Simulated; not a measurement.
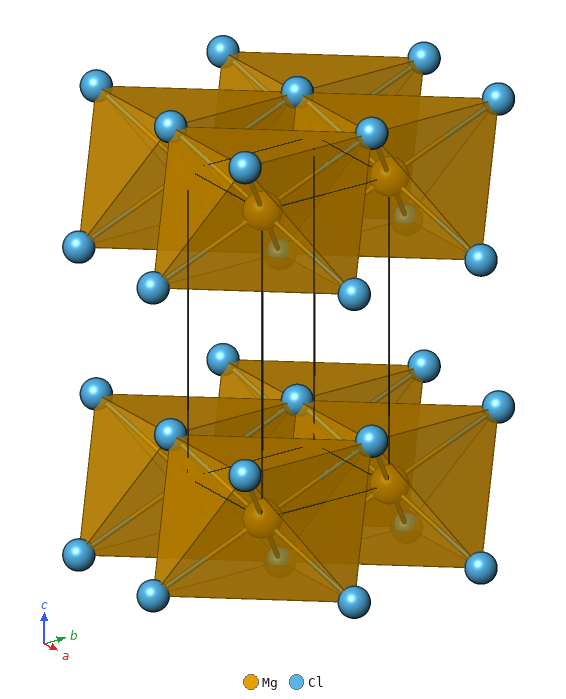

View slightly off an axis, drawn as a polyhedral model. Lines trace the edges of the conventional unit cell. A few atoms beyond the faces are included.

MgCl2, space group P-3m1 (No. 164), a = 3.81 Å, b = 3.81 Å, c = 5.91 Å, α = 90.00°, β = 90.00°, γ = 120.00°.

Run with an electronic-structure code, DFT r2SCAN, scalar-relativistic, plane waves, PAW and these settings: an energy cutoff of 500 eV, the zone sampled with 9×9×5 points, Gaussian smearing of 0.02 eV, no spin polarisation.

### Is the electronic structure metallic or gapped?

An insulator at this level, with a gap of 5.78 eV on the k-mesh (the true edges may lie between mesh points, so the gap can be somewhat smaller).

The starting point was a structure based on an entry of the Crystallography Open Database. It was relaxed with the program, DFT r2SCAN, scalar-relativistic, plane waves, PAW under a constraint or pressure on the cell, so some stress remains.

Time and hardware: the r2SCAN cell relaxation behind this (3 atoms in its input) took 26 s of wall time on 2 threads (processor not recorded). The command was `dft run input.yaml --threads 2 --pin off --max-ram 6144MiB --backend cpu --events-out ev --progress --plain --runs-dir out`. The program was a development build.
